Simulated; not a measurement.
**AlCu₃: a failed or faulty run and its cure**

System: AlCu₃ (Pmmn, 8 atoms in the cell).
Method of run 1: DFT, PBEsol, plane waves, PAW, no spin polarisation.

The structure derives from a Materials Project entry. The run did not end well. Text and figures count atoms from 1; the logs count them from 0 in places.

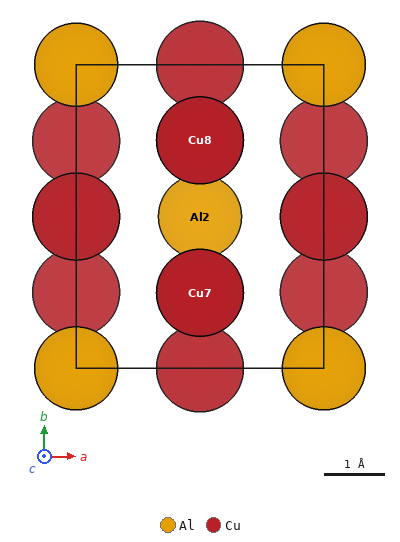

Figure 1. The input geometry (spheres-only view of the cell of the calculation, along the c axis; atoms are numbered from 1 in the order of the input).

### Input, run 1
```yaml
crystal:
  lattice:
    - [4.1756408327, 0.0, 0.0]
    - [0.0, 5.1183211522, 0.0]
    - [0.0, 0.0, 4.6069017879]
  atoms:
    - { symbol: Al, position: [0.0, 0.0, 0.664228416] }
    - { symbol: Al, position: [0.5, 0.5, 0.335771584] }
    - { symbol: Cu, position: [0.0, 0.5, 0.6680840759] }
    - { symbol: Cu, position: [0.5, 0.0, 0.3319159241] }
    - { symbol: Cu, position: [0.0, 0.251018889, 0.1639074279] }
    - { symbol: Cu, position: [0.0, 0.748981111, 0.1639074279] }
    - { symbol: Cu, position: [0.5, 0.248981111, 0.8360925721] }
    - { symbol: Cu, position: [0.5, 0.751018889, 0.8360925721] }
basis:
  ecutwfc: 420
kpoints:
  mp_grid: { grid: [10, 8, 10] }
hamiltonian:
  xc: pbesol
scf:
  occupations: { method: gaussian, width: 0.15 }
  max_iter: 1
output:
  forces: true
  eigenvalues: true
  stress: true
```

Launched with:
```bash
dft run input.yaml --threads 2 --pin off --max-ram 5120MiB --backend cpu --events-out ev --progress --plain --runs-dir out
```

Hardware: 2 threads of Intel Xeon @ 2.90GHz (Ice Lake), 32 GiB of memory available, shared host.

### Output, shortened to warnings, some set-up lines, iterations and results (run 1)
```
Error: did not converge after 1 iterations: dr2 = 1.25e-1 (threshold 1.00e-7), under the density mixer `msr1`, which `scf.mixing.algorithm: auto` chose by the deck's other keys (type `scf.mixing.algorithm: msr1` to keep it); raise `scf.max_iter`, which need not help a stalled SCF, or adjust the mixing (`scf.mixing`) or, under a smearing, its width (`scf.occupations.width`, in either direction: …
Basis set: ecut = 420 eV, 1911 PW (Γ), exchange–correlation on 60×72×64 points (8 copies of the dense FFT grid, shifted against one another)
Symmetry: 8 space group operations
k-points: 180 of 800
Initial density: superposition of atomic densities (neutral atoms: chi_scale 0, normalization atom), corrected by the library's trained network
[...]
SCF iter   1: F=—  HF=-40583.341931 eV  |F-HF|=—  |Δ(HF+E_count)|=         —  Δρ=1.58e-2  dr2=1.25e-1  ethr=1.77e-3  ⟨swp⟩=5.2  Hψ=122677  notcnv=0
preconditioner: auto → Kerker (q_TF=auto, 2.820 Å⁻¹)  [metal: Δε(μ)=0.007 eV  Ē_g=8.622 eV  σ=0.150 eV  W_gap=0.02  n_scr=34 (ndim 8)  ℏωp=31.8 eV  f_vac=0.000  D(μ)=2.93/eV (n_scr^D=18)]
[...]
```

Question: What went wrong, and how is the input to be mended?

Answer: This input holds a deliberate fault: too few SCF iterations. The cap is below what the field needs. The run did not converge: “did not converge after 1 iterations: dr2 = 1.25e-1 (threshold 1.00e-7), under the density mixer `msr1`, which `scf.mixing.algorithm: auto` chose by the deck's other keys (type `scf.mixing.algorithm: msr1` to keep it) …” Its last values aren't those of a finished run.

A run of the same system that converges differs from this input as follows (lines with − go, lines with + come):
```diff
-  max_iter: 1
```

### Output, shortened to warnings, some set-up lines, iterations and results (run 2)
```
Basis set: ecut = 420 eV, 1911 PW (Γ), exchange–correlation on 60×72×64 points (8 copies of the dense FFT grid, shifted against one another)
Symmetry: 8 space group operations
k-points: 180 of 800
Initial density: superposition of atomic densities (neutral atoms: chi_scale 0, normalization atom), corrected by the library's trained network
[...]
SCF iter   1: F=—  HF=-40583.341891 eV  |F-HF|=—  |Δ(HF+E_count)|=         —  Δρ=1.55e-2  dr2=1.21e-1  ethr=1.77e-3  ⟨swp⟩=5.3  Hψ=47043  notcnv=0  defer=120
SCF iter   2: F=—  HF=-40583.315114 eV  |F-HF|=—  |Δ(HF+E_count)|=   2.68e-2  Δρ=1.38e-3  dr2=1.37e-3  ethr=1.01e-4  ⟨swp⟩=2.1  Hψ=21791  notcnv=0  defer=281
SCF iter   3: F=—  HF=-40583.313823 eV  |F-HF|=—  |Δ(HF+E_count)|=   1.29e-3  Δρ=1.71e-3  dr2=1.79e-3  ethr=1.14e-6  ⟨swp⟩=2.0  Hψ=21830  notcnv=0  defer=281
SCF iter   4: F=—  HF=-40583.313280 eV  |F-HF|=—  |Δ(HF+E_count)|=   5.43e-4  Δρ=6.02e-4  dr2=2.59e-4  ethr=1.14e-6  ⟨swp⟩=2.8  Hψ=18481  notcnv=0  defer=281
SCF iter   5: F=—  HF=-40583.313209 eV  |F-HF|=—  |Δ(HF+E_count)|=   7.17e-5  Δρ=1.97e-4  dr2=3.97e-5  ethr=2.16e-7  ⟨swp⟩=2.2  Hψ=17600  notcnv=0  defer=281
SCF iter   6: F=—  HF=-40583.313230 eV  |F-HF|=—  |Δ(HF+E_count)|=   2.12e-5  Δρ=1.18e-4  dr2=9.54e-6  ethr=3.31e-8  ⟨swp⟩=2.0  Hψ=18604  notcnv=0  defer=281
SCF iter   7: F=—  HF=-40583.313227 eV  |F-HF|=—  |Δ(HF+E_count)|=   3.17e-6  Δρ=1.55e-5  dr2=3.73e-7  ethr=7.95e-9  ⟨swp⟩=2.0  Hψ=21823  notcnv=0  defer=281
SCF iter   8: F=-40583.313227 eV  HF=-40583.313227 eV  |F-HF|=8.65e-9  |Δ(HF+E_count)|=   9.37e-8  Δρ=4.79e-6  dr2=1.94e-8  ethr=8.33e-11  ⟨swp⟩=8.3  Hψ=54597  notcnv=0
SCF 1 converged in 8 iterations: F = -40583.313227 eV  dr2 = 1.94e-8
SCF converged after 8 iterations
Free energy (F): -40583.313227 eV
Harris-Foulkes:  -40583.313227 eV  (|F-HF|=8.65e-9)
Internal energy: -40583.280348 eV  (E = F + TS)
E sigma→0 (E₀):  -40583.296787 eV
Entropy (-TS):   -0.032879 eV (-4.110 meV/atom)
Fermi energy:    14.848290 eV
--- Per-component energies (eV) ---
  E_band       = -2359.633011
  E_kinetic    = 1849.611846
  E_local      = -28105.122147  (includes V_loc(G=0)·N_el)
  E_nonlocal   = 2360.576059
  E_hartree    = 12490.883471
  E_xc         = -616.432214
  E_vxc        = -755.267434  (∫ρ·V_xc dr)
  E_paw        = -10660.423705  (= ΣΔE_a)
  E_vpaw       = -2691.192519  (= ΣTr[D̂ρ^β])
  E_aug_tail   = 0.001473  (compensation charges beyond the density's cutoff)
  E_ewald      = -17903.650622
  E_core_change = 1.275491  (= ΣΔE_core)
  E_smearing   = -0.032879  (= −TS)
  E_closure    = 0.000000  (closes the sum)
  Σ components = -40583.313227   (vs F -40583.313227, Δ=0.00e0)
--- Forces (eV/Å), atoms counted from 1 ---
  atom   1  Al     0.00000000     0.00000000    -0.06382458
  atom   2  Al     0.00000000     0.00000000     0.06382458
  atom   3  Cu     0.00000000     0.00000000    -0.04691609
  atom   4  Cu     0.00000000     0.00000000     0.04691609
  atom   5  Cu     0.00000000     0.00298974    -0.06359986
  atom   6  Cu     0.00000000    -0.00298974    -0.06359986
  atom   7  Cu     0.00000000    -0.00298974     0.06359986
  atom   8  Cu     0.00000000     0.00298974     0.06359986
  max |Σ_I F_I| component: 2.78e-17 eV/Å
--- Stress (GPa, compression-positive) ---
       -2.710120       0.000000       0.000000
        0.000000      -2.644438       0.000000
        0.000000       0.000000      -6.834930
  P = ⅓ Tr σ = -4.0632 GPa (-40.632 kbar)
```

### The two runs side by side

```tsv
quantity	run 1	run 2
outcome	not converged	converged
free energy per atom (eV)	–	−5072.9142
gap on the mesh (eV)	–	0.00
pressure (GPa)	–	−4.06
volume per atom (Å³)	–	12.31
largest force (eV/Å)	–	0.064
SCF iterations	–	8
irreducible k-points	–	180
plane waves at Γ	–	1911
wall time (shared host)	12 s	27 s
```
